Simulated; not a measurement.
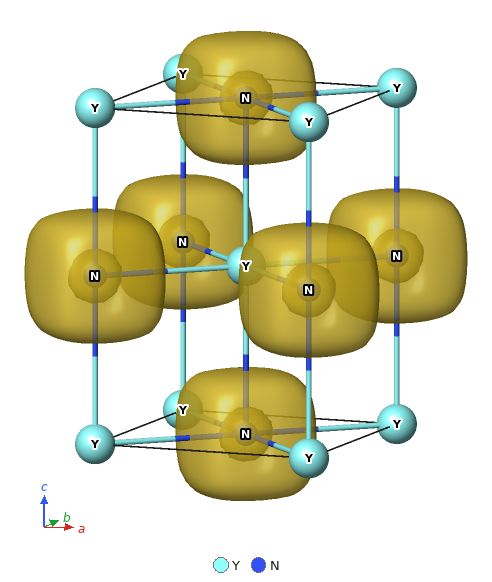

The picture shows: YN. Isosurface of the electron localisation function at 0.6 (yellow), seen slightly off an axis. Core shells and regions of very low density are left out. Sticks mark near contacts.

Space group I4/mmm; changed on purpose from its base cell (strain -0.040 along x and y, +0.000 along z, atoms carried along); computed pressure about 14 GPa in this cell.

Theory: DFT PBEsol, scalar-relativistic, plane waves, PAW.

```cif
data_structure
_symmetry_space_group_name_H-M 'P 1'
_symmetry_Int_Tables_number 1
_cell_length_a 3.3106
_cell_length_b 3.3106
_cell_length_c 4.8770
_cell_angle_alpha 90.000
_cell_angle_beta 90.000
_cell_angle_gamma 90.000
_cell_volume 53.45
loop_
_atom_site_label
_atom_site_type_symbol
_atom_site_fract_x
_atom_site_fract_y
_atom_site_fract_z
_atom_site_occupancy
Y1 Y 0.00000 0.00000 0.00000 1
Y2 Y 0.50000 0.50000 0.50000 1
N1 N 0.50000 0.50000 0.00000 1
N2 N 0.00000 0.00000 0.50000 1
```

**What do the ELF domains correspond to?**

The ELF exceeds this value in two regions wrapped around N (the valence shell of each), counted in one cell of 4 atoms. Regions shared between cells count once. Along the contacts the grid gives the following. Y–N (2.34 Å): the ELF peaks at about 0.80 in the valence shell of N, 0.6 Å from its nucleus, and drops to about 0.15 between the two atoms; no localised pair shows between them. Y–N (2.44 Å): the ELF peaks at about 0.80 in the valence shell of N, 0.7 Å from its nucleus, and drops to about 0.15 between the two atoms; no localised pair shows between them.

The PBEsol single point behind this (2 atoms in its input) took 3.2 s (wall time) on one thread of Arm Neoverse V2, with a peak memory of 0.33 GiB. Launch command: `dft run input.yaml --threads 1 --pin off --max-ram 2560MiB --backend cpu --events-out ev --progress --plain --runs-dir out`. The host was shared, and the program was a development build.
